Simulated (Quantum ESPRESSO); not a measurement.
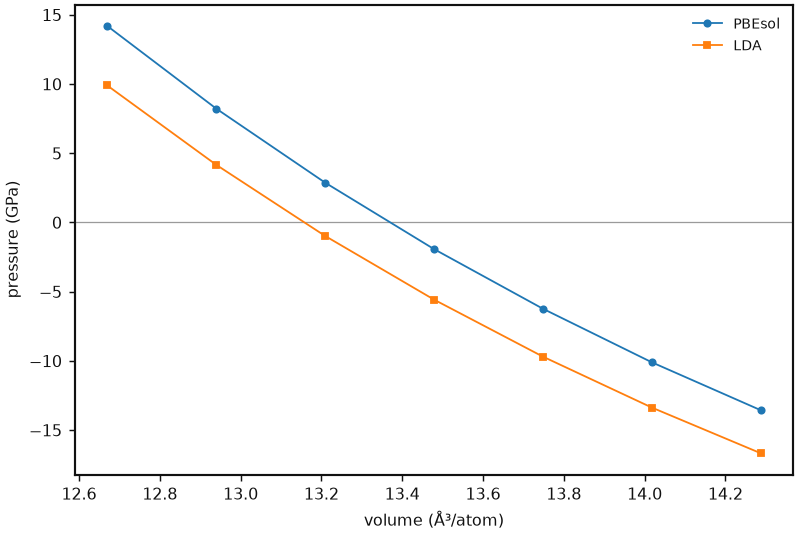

The plot gives the computed pressure against volume, with one curve for each functional, for Si₂W (space group I4/mmm).

Calculation (Quantum ESPRESSO 7.5): plane-wave DFT, no spin polarisation; energies at scaled volumes of the given cell, shape and fractions fixed, counted from the fit's minimum, third-order Birch-Murnaghan fit. All runs: no spin polarisation.

k mesh 12×12×12; occupations Fermi–Dirac; smearing width 0.05 eV; wave cutoff 761.9 eV; density cutoff 6095 eV.

Settings that differ: PBEsol: potentials GBRV-1.5-PBEsol; LDA: potentials GBRV-1.5-LDA.

**Order the curves by fitted equilibrium volume, smallest first.**

LDA 13.157, PBEsol 13.368 Å³/atom.

**Order the curves by fitted bulk modulus, smallest first.**

PBEsol 235.7, LDA 242.3 GPa.

Note: the atomic fractions, and in a volume scan the shape, are frozen while scaling, which makes layered, chain and framework solids too stiff.

Timing: 16 timed runs behind this (inputs of 3 atoms) needed 38 s to 12 min of wall time each (median 92 s), on 2 MPI ranks of Intel Xeon 6975P-C (Granite Rapids) or Intel Xeon Platinum 8375C (Ice Lake). The hosts were shared with other jobs, which can slow a run.
